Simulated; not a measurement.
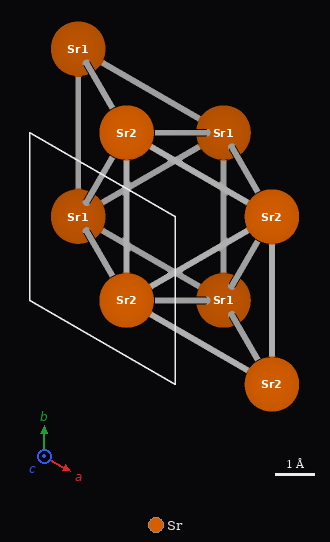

**Figure 1.** The structure as given in the input (ball-and-stick view of the cell of the calculation, repeated 2 × 2 × 1, along the c axis; atoms are numbered from 1 in the order of the input). An atom can appear more than once, as a periodic image.

## Single-point calculation of Sr

- system: Sr (P6₃/mmc, 2 atoms in the cell)
- method: DFT, PBE, plane waves, PAW, no spin polarisation

The structure derives from an entry of the Crystallography Open Database. Figures and captions count atoms from 1; the log counts them from 0 in places.

The program's output:
```
Sr: output.efg is read without spin–orbit coupling, which moves field gradients at and beside such atoms by some per cent and up to a factor of two; PAW files take it under magnetization.noncollinear and magnetization.spin_orbit
Engine: dft, aarch64-unknown-linux-gnu
Pseudopotentials: kind: paw
Pseudopotential: Sr, paw, valence charge 10, recommended cutoff 420 eV (normal), Sr.paw
Functional definition: PBE
  parameter kappa = 0.804
  parameter beta = 0.06672455060314922
  exchange = pbe_x(kappa = kappa, mu = beta*pi^2/3)
  correlation = pbe_c(beta = beta)
Crystal: 2 atoms, lattice volume = 113.416 Å³
Basis set: ecut = 800 eV, 5781 PW (Γ), exchange–correlation on 80×80×144 points (8 copies of the dense FFT grid, shifted against one another)
Bands: 14, of which v1, the nominal top of the filled ones, is band 10 counted from 1 (9 counted from 0)
Symmetry: 24 space group operations
Space group: P63/mmc (ITA 194), of the structure as read, at distance tolerance 4.8e-5 Å
k-points: 42 of 500
Non-local potential: Sr, projectors of the file, l = 0: 3, l = 1: 2, l = 2: 2
PAW form: soft (Blöchl's): semilocal exchange-correlation on the pseudo side does not see the compensation charge
PAW one-centre angular grid: Sr, 110 points (default); XC on 64 Gauss nodes
Initial density: superposition of atomic densities (neutral atoms: chi_scale 0, normalization atom), corrected by the library's trained network
Initial wavefunctions: pseudopotential atomic-orbital guess
Functional: x = pbe(κ = 0.804, μ = 0.2195149727645171), c = pbe(β = 0.06672455060314922)
SCF iter   1: F=—  HF=-7088.461047 eV  |F-HF|=—  |Δ(HF+E_count)|=         —  Δρ=1.54e-3  dr2=6.40e-3  ethr=1.77e-3  ⟨swp⟩=9.0  Hψ=4596  notcnv=0
SCF iter   2: F=—  HF=-7088.461267 eV  |F-HF|=—  |Δ(HF+E_count)|=   2.20e-4  Δρ=6.27e-4  dr2=9.90e-4  ethr=3.20e-5  ⟨swp⟩=2.2  Hψ=1268  notcnv=0
SCF iter   3: F=—  HF=-7088.461210 eV  |F-HF|=—  |Δ(HF+E_count)|=   5.65e-5  Δρ=1.03e-4  dr2=1.06e-5  ethr=4.95e-6  ⟨swp⟩=1.2  Hψ=599  notcnv=0
SCF iter   4: F=—  HF=-7088.461292 eV  |F-HF|=—  |Δ(HF+E_count)|=   8.20e-5  Δρ=3.13e-5  dr2=5.93e-7  ethr=5.31e-8  ⟨swp⟩=2.5  Hψ=1122  notcnv=0
iter 5 did not close the SCF: its close was put off for the readings that it lacked (scf_convergence_deferred on its scf_iter line)
SCF iter   5: F=-7088.461293 eV  HF=-7088.461293 eV  |F-HF|=1.31e-8  |Δ(HF+E_count)|=   3.49e-7  Δρ=3.44e-6  dr2=7.91e-9  ethr=2.97e-9  ⟨swp⟩=3.0  Hψ=1065  notcnv=0
SCF iter   6: F=-7088.461293 eV  HF=-7088.461293 eV  |F-HF|=2.70e-10  |Δ(HF+E_count)|=   1.43e-8  Δρ=7.55e-7  dr2=2.65e-10  ethr=3.95e-11  ⟨swp⟩=8.2  Hψ=4920  notcnv=0
SCF 1 converged in 6 iterations: F = -7088.461293 eV  dr2 = 2.65e-10
  greatest PAW one-centre occupation: 0.988 electrons in one spin orbital (limit 2), on the Sr atom at site 1 (counted from 0), in its partial waves of l = 0
SCF converged after 6 iterations
Free energy (F): -7088.461293 eV
Harris-Foulkes:  -7088.461293 eV  (|F-HF|=2.70e-10)
Internal energy: -7088.400847 eV  (E = F + TS)
E sigma→0 (E₀):  -7088.431070 eV
Entropy (-TS):   -0.060446 eV (-30.223 meV/atom)
Fermi energy:    4.865811 eV
--- Per-component energies (eV) ---
  E_band       = -277.505745
  E_kinetic    = 482.422372
  E_local      = -1558.726159  (includes V_loc(G=0)·N_el)
  E_nonlocal   = 405.690443
  E_hartree    = 396.359722
  E_xc         = -342.223712
  E_vxc        = -318.180681  (∫ρ·V_xc dr)
  E_paw        = -5389.427635  (= ΣΔE_a)
  E_vpaw       = -81.430943  (= ΣTr[D̂ρ^β])
  E_aug_tail   = -0.000000  (compensation charges beyond the density's cutoff)
  E_ewald      = -1082.495879
  E_smearing   = -0.060446  (= −TS)
  E_closure    = 0.000000  (closes the sum)
  Σ components = -7088.461293   (vs F -7088.461293, Δ=0.00e0)
--- Forces (eV/Å), atoms counted from 1 ---
  atom   1  Sr    -0.00000000     0.00000000     0.00000000
  atom   2  Sr     0.00000000    -0.00000000    -0.00000000
  max |Σ_I F_I| component: 1.85e-17 eV/Å
--- Stress (GPa, compression-positive) ---
       -0.323939      -0.000000       0.000000
        0.000000      -0.323939       0.000000
        0.000000       0.000000      -0.196849
  P = ⅓ Tr σ = -0.2816 GPa (-2.816 kbar)
--- PAW observables at the nuclei: V_zz in 10²¹ V/m², potentials from the cell's mean, atoms counted from 1 ---
  atom   1  Sr V_zz =    -0.481544   η = 0.0000   by run symmetry: allowed
            electrostatic potential = -5503.255170 V   contact ρ = 401087.185316 e/Å³
  atom   2  Sr V_zz =    -0.481544   η = 0.0000   by run symmetry: allowed
            electrostatic potential = -5503.255170 V   contact ρ = 401087.185316 e/Å³
--- Band table (eV; the first three rows and the last of 42) ---
  k-point 0: bands = ["-31.7796", "-31.7677", "-13.8461", "-13.6999", "-13.6999", "-13.6758", "-13.6758", "-13.6712", "1.2616", "3.7466", "4.8791", "7.1409", "7.1418", "7.1418"]
  k-point 1: bands = ["-31.7784", "-31.7688", "-13.8298", "-13.6976", "-13.6976", "-13.6883", "-13.6781", "-13.6781", "1.4170", "3.2908", "5.2360", "6.9345", "7.0974", "7.0974"]
  k-point 2: bands = ["-31.7755", "-31.7718", "-13.7868", "-13.7327", "-13.6916", "-13.6916", "-13.6841", "-13.6841", "1.8629", "2.5331", "5.8210", "6.4269", "7.0926", "7.0926"]
  k-point 41: bands = ["-31.7649", "-31.7645", "-13.8166", "-13.8155", "-13.7811", "-13.7676", "-13.7109", "-13.7057", "4.5436", "4.8344", "5.1008", "5.2468", "5.4694", "5.6462"]
```

File v_z.tsv:
```
# z_ang	v_es[eV]	v_tot[eV]
# format = dft-planar-average/11
# xc	pbe
# density_cutoff_ev	3200
# datasets	Sr=:simpson_from_first_knot:soft
# lattice	4.310000221	0.000000000	0.000000000
# lattice	-2.155000110	3.732569681	0.000000000
# lattice	0.000000000	0.000000000	7.050000000
# sites	2
# site	38	-0.000000000	2.488379788	1.762500000
# site	38	2.155000110	1.244189894	5.287500000
0.000000	6.564188e0	5.970573e-1
0.097917	6.528820e0	5.706730e-1
0.195833	6.422261e0	4.920594e-1
0.293750	6.243338e0	3.279801e-1
0.391667	5.989563e0	3.741515e-2
0.489583	5.655043e0	-3.877152e-1
0.587500	5.227530e0	-9.574975e-1
0.685417	4.706106e0	-1.678401e0
0.783333	4.086028e0	-2.560781e0
0.881250	3.315441e0	-3.651950e0
0.979167	2.298259e0	-5.029784e0
1.077083	9.469806e-1	-6.756874e0
1.175000	-7.553009e-1	-8.834338e0
1.272917	-2.723978e0	-1.116740e1
1.370833	-4.783645e0	-1.356768e1
1.468750	-6.709020e0	-1.579159e1
1.566667	-8.274037e0	-1.759057e1
1.664583	-9.292996e0	-1.875913e1
1.762500	-9.646300e0	-1.916377e1
1.860417	-9.292996e0	-1.875913e1
1.958333	-8.274037e0	-1.759057e1
2.056250	-6.709020e0	-1.579159e1
2.154167	-4.783645e0	-1.356768e1
2.252083	-2.723978e0	-1.116740e1
2.350000	-7.553009e-1	-8.834338e0
2.447917	9.469806e-1	-6.756874e0
2.545833	2.298259e0	-5.029784e0
2.643750	3.315441e0	-3.651950e0
2.741667	4.086028e0	-2.560781e0
2.839583	4.706106e0	-1.678401e0
2.937500	5.227530e0	-9.574975e-1
3.035417	5.655043e0	-3.877152e-1
3.133333	5.989563e0	3.741515e-2
3.231250	6.243338e0	3.279801e-1
3.329167	6.422261e0	4.920594e-1
3.427083	6.528820e0	5.706730e-1
3.525000	6.564188e0	5.970573e-1
3.622917	6.528820e0	5.706730e-1
3.720833	6.422261e0	4.920594e-1
3.818750	6.243338e0	3.279801e-1
3.916667	5.989563e0	3.741515e-2
4.014583	5.655043e0	-3.877152e-1
4.112500	5.227530e0	-9.574975e-1
4.210417	4.706106e0	-1.678401e0
4.308333	4.086028e0	-2.560781e0
4.406250	3.315441e0	-3.651950e0
4.504167	2.298259e0	-5.029784e0
4.602083	9.469806e-1	-6.756874e0
4.700000	-7.553009e-1	-8.834338e0
4.797917	-2.723978e0	-1.116740e1
4.895833	-4.783645e0	-1.356768e1
4.993750	-6.709020e0	-1.579159e1
5.091667	-8.274037e0	-1.759057e1
5.189583	-9.292996e0	-1.875913e1
5.287500	-9.646300e0	-1.916377e1
5.385417	-9.292996e0	-1.875913e1
5.483333	-8.274037e0	-1.759057e1
5.581250	-6.709020e0	-1.579159e1
5.679167	-4.783645e0	-1.356768e1
5.777083	-2.723978e0	-1.116740e1
5.875000	-7.553009e-1	-8.834338e0
5.972917	9.469806e-1	-6.756874e0
6.070833	2.298259e0	-5.029784e0
6.168750	3.315441e0	-3.651950e0
6.266667	4.086028e0	-2.560781e0
6.364583	4.706106e0	-1.678401e0
6.462500	5.227530e0	-9.574975e-1
6.560417	5.655043e0	-3.877152e-1
6.658333	5.989563e0	3.741515e-2
6.756250	6.243338e0	3.279801e-1
6.854167	6.422261e0	4.920594e-1
6.952083	6.528820e0	5.706730e-1
```

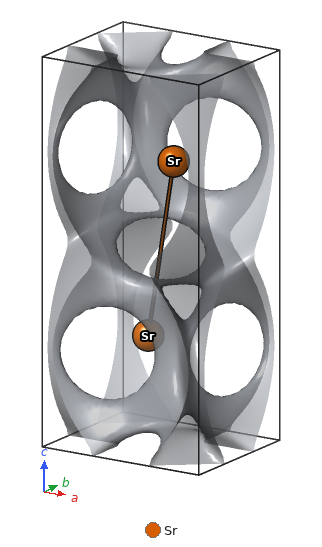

**Figure 2.** Isosurface of the electron localisation function at 0.45 (grey), seen slightly off an axis. Core shells and regions of very low density are left out. Sticks mark near contacts. The outline is the cell set on symmetry axes. Along the contacts the grid gives the following. Sr–Sr (4.31 Å): the ELF is about 0.30 at the midpoint (no shared electron pair). In a PAW calculation such maps are meaningful between the atoms, not at the nuclei.

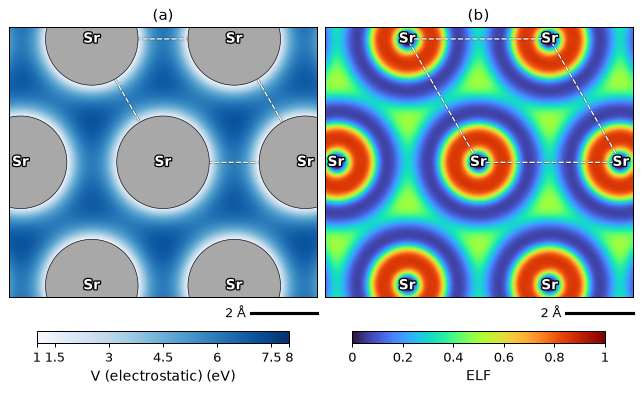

**Figure 3.** (a) electrostatic potential energy of an electron; (b) electron localisation function on the (001) plane of the conventional cell. Grey discs, where drawn, cover atomic cores. The section cuts through Sr sites. Sr–Sr (4.31 Å): the ELF is about 0.30 at the midpoint (no shared electron pair). The strong features right at Sr lie inside the PAW spheres (semicore, d or f shells) and say nothing about bonding. Outside the cores the potential energy rises away from the atoms and is highest about 2.5 Å from the nearest atoms; outside the discs it spans about 6 eV, and its zero is arbitrary.

This output came from the following input.

Input:
```yaml
crystal:
  lattice:
    - [4.3100002207, 0.0, 0.0]
    - [-2.1550001104, 3.7325696814, 0.0]
    - [0.0, 0.0, 7.05]
  atoms:
    - { symbol: Sr, position: [0.3333333333, 0.6666666667, 0.25] }
    - { symbol: Sr, position: [0.6666666667, 0.3333333333, 0.75] }
kpoints:
  mp_grid: { grid: [10, 10, 5] }
scf:
  occupations: { method: fermi_dirac, width: 0.08 }
  mixing: { preconditioner: none }
hamiltonian:
  xc: pbe
  pseudopotentials: { kind: paw }
output:
  forces: true
  stress: true
  eigenvalues: true
  efg: { contact_densities: true }
  write_density: true
  write_potential: true
  elf: true
  volumetric_format: npy
basis:
  ecutwfc: 800
```

Command:
```bash
dft run input.yaml --threads 1 --pin off --max-ram 2048MiB --backend cpu --events-out ev --progress --plain --runs-dir out
```

Results in brief:

| quantity | value |
| --- | --- |
| outcome | converged |
| space group (tolerance 0.01 Å) | P6₃/mmc (194) |
| electrons treated | 20 |
| free energy | −7088.4613 eV |
| Fermi energy | 4.866 eV |
| pressure | −0.28 GPa |
| largest force (length of the vector) | under 0.001 eV/Å |
| hardware | 1 thread of Arm Neoverse V2, 112 GiB of memory available, shared host |
| wall time | 11 s |
| peak memory | 0.5 GiB |

Remarks:

Settings noted for this run: scf.mixing.preconditioner = "none". Warnings of the run: the field gradients leave out spin–orbit coupling.
